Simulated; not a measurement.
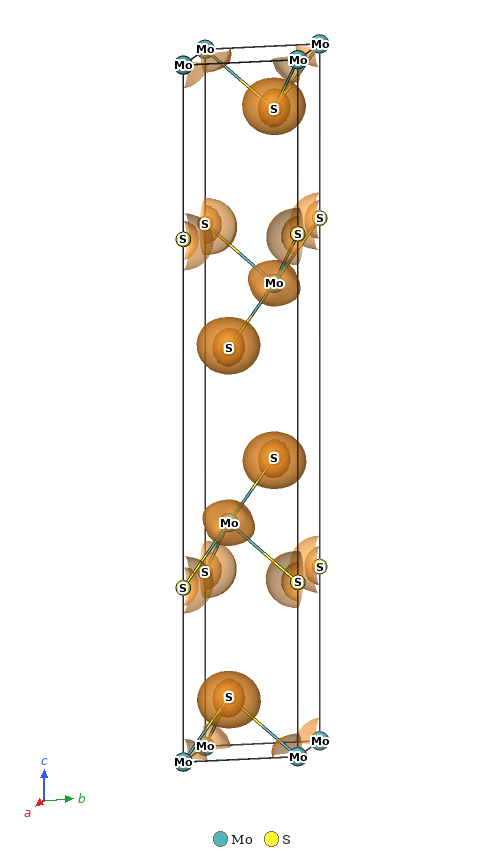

*MoS2. Density of the Kohn–Sham states from −7.6 to −5.0 eV about the Fermi level (the lower third of the occupied valence band), scaled to one electron a cell: orange surface at 0.04 1/Å³, in the conventional cell seen slightly off an axis.*

Space group R-3m; not relaxed (largest force 0.8 eV/Å); the calculation finds a residual pressure of about 7 GPa at this fixed cell.

Computed with DFT r2SCAN, scalar-relativistic, plane waves, PAW.

The plotted fields are those of the smooth pseudo-waves, so they aren't physical inside the PAW spheres.

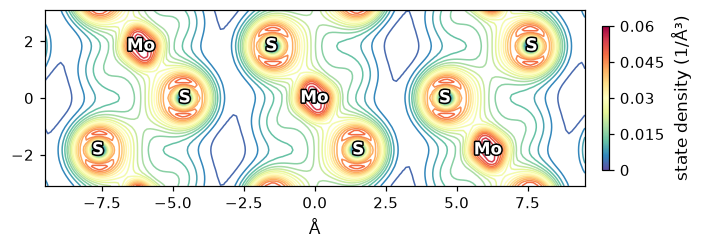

Second picture: a map on the (110) plane of the conventional cell.

Q: Which atoms and orbitals make up these states?

A: Projected on a minimal set of atomic orbitals (Löwdin), they are S 3p (65 %) and Mo 4d (30 %). In space (atomic cells sized by Bader volumes) the density divides as S about 75 % and Mo about 25 %.

Cost of the run: 20 s on 1 thread of Arm Neoverse V2, on a shared host, peak memory 0.98 GiB.
